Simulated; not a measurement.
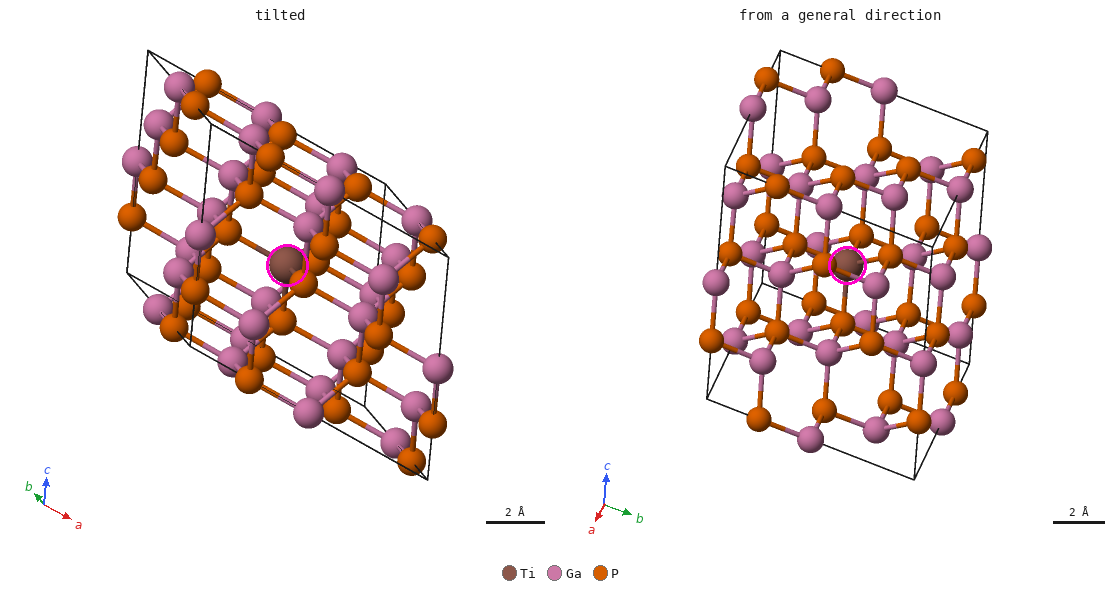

Drawn in the ball-and-stick manner and seen slightly off an axis and from a general direction. Atoms at the boundary of the supercell (the box) are drawn once for each face, edge or corner they touch. The host is GaP, in a cell of 32 sites, and the cell carries a charge of +1. A ring marks the defect's site.

Describe the defect.

Answer. Titanium on a gallium site (a substitutional impurity). It is bonded to four P in a tetrahedral arrangement at about 2.4 Å.

Level of theory and settings: unnamed code, DFT PBEsol, scalar-relativistic, plane waves, PAW, wavefunction cutoff 420 eV, k-point mesh 2×2×2, Gaussian smearing of 0.01 eV, collinear spins.

Is there a net moment in the defective cell?

Answer. No net moment.

The atoms were relaxed in the host's cell with DFT PBEsol, scalar-relativistic, plane waves, PAW.

Timing: the PBEsol relaxation behind this (32 atoms in its input) needed 1.8 min on 4 threads of Intel Xeon at 2.7 GHz, with a peak memory of 2.6 GiB. The machine was shared, and the program was a development build.
